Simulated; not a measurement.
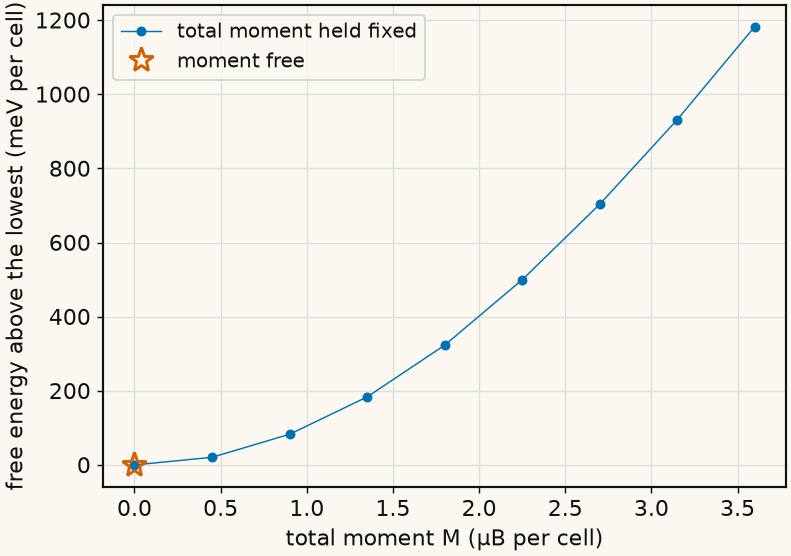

Fixed-spin-moment scan.
ThCo (Cmcm, 4 atoms in the cell); DFT, PBE, PAW, plane waves, scalar-relativistic; cutoff 420 eV, 8×8×7 k-mesh, Gaussian smearing of 0.1 eV, collinear spins.

What does the curve say about the magnetic state?

Answer. Among the held moments the energy is lowest at M = 0 μB. The best free run ends at M = 0.0 μB, at or below every held value. Antiparallel orders weren't tried, and these are the states found from these starts; lower ones may exist.

Cost: 11 timed runs behind this (inputs of 4 atoms) needed 9.4 to 40 s of wall time each (median 27 s), on 2 threads (processor not recorded). The program was a development build.
